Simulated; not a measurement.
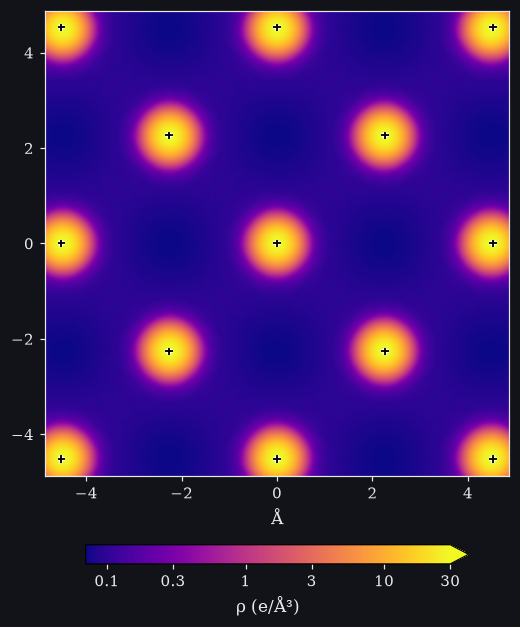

The valence charge density (pseudo) on a plane through atoms (crosses mark nuclei in the plane).

Theory: DFT PBE, scalar-relativistic, plane waves, PAW.

Candidates:
A. Mg, a = 4.53 Å, b = 4.52 Å, c = 4.53 Å, α = 90.00°, β = 90.00°, γ = 90.00°. Space group Fm-3m; a cell that goes back to a database of computed crystals (as listed there, or changed since), not necessarily the ambient phase.
B. Ta$_{3}$Ge, a = 10.31 Å, b = 10.31 Å, c = 5.27 Å, α = 90.00°, β = 90.00°, γ = 90.00°. Space group P4₂/n; a cell that goes back to a database of computed crystals (as listed there, or changed since), not necessarily the ambient phase; started from the database_86 prototype, which need not be the ambient phase.

Q: Which system is this?

A: Candidate A: Mg on the (100) plane of the conventional cell, which holds Mg. Mg–Mg (3.20 Å): the density is about 0.1 e/Å³ at the midpoint.

Of two timed runs behind this (PBE cell relaxation), the shorter needed 3.4 min of wall time and the longer 11 min, on 1 to 4 threads of Arm Neoverse V2. The hosts were shared, and the program was a development build.
